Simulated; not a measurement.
Input of the run:

```yaml
crystal:
  lattice:
    - [3.188725, 0.0, 0.0]
    - [0.0, 3.188725, 0.0]
    - [0.0, 0.0, 3.309863]
  atoms:
    - { symbol: Au, position: [0.0, 0.0, 0.0] }
    - { symbol: Mn, position: [0.5, 0.5, 0.5], spin: 4.0 }
kpoints:
  mp_grid: { grid: [8, 8, 8] }
  band_path:
    path:
      - [0.0, 0.0, 0.0]
      - [0.0, 0.5, 0.0]
      - [0.5, 0.5, 0.0]
      - [0.0, 0.0, 0.0]
      - [0.0, 0.0, 0.5]
      - [0.0, 0.5, 0.5]
      - [0.5, 0.5, 0.5]
      - [0.0, 0.0, 0.5]
    npoints: 10
scf:
  occupations: { method: fermi_dirac, width: 0.05 }
hamiltonian:
  xc: r2scan
  pseudopotentials: { kind: all_electron, lapw: { basis_error: 0.001 } }
magnetization:
  spin_polarized: true
output:
  forces: true
  stress: true
  eigenvalues: true
```

System: MnAu, space group P4/mmm (No. 123), 2 atoms in the cell.

r2SCAN, all-electron LAPW, collinear spin, ferromagnetic start, no spin-orbit coupling, 8×8×8 k mesh, Fermi-Dirac smearing of 0.05 eV.

Predict the main features of the band structure. The path is Γ–X–M–Γ–Z–R–A–Z.

A metal: 2 spin-up and 2 spin-down bands cross the Fermi level along this path. Bands cross the Fermi level on every line of the path. At Z the nearest levels lie 2.32 eV below and 0.56 eV above the Fermi level.

The run ends ferromagnetic, with 4.34 μB a cell. Spin-orbit coupling is left out, which matters for Au. The magnetic state is the one that this start led to; another may lie lower. The cell comes from a database of computed structures, and whether it is the stable form of this composition wasn't checked. Bands are joined in order of energy, so crossings between the computed points show as kinks or gaps.

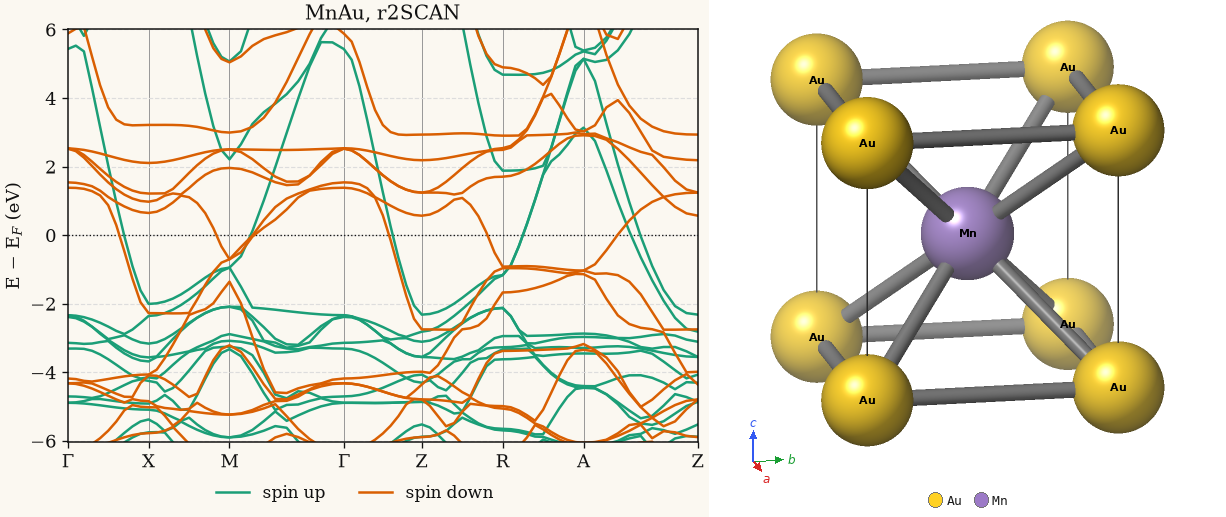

Band structure, beside the structure. Energies are counted from the Fermi level. The path runs straight from each named point to the next.

Cost: the r2SCAN band structure behind this (2 atoms in its input) took 3 min of wall time on 2 threads of Intel Xeon at 2.5 GHz (Skylake/Cascade Lake), with a peak memory of 0.83 GiB. Launch command: `dft run input.yaml --threads 2 --pin off --max-ram 6144MiB --backend cpu --events-out ev --progress --plain --runs-dir out`. The host was shared, so the time is rough. The program was a development build.
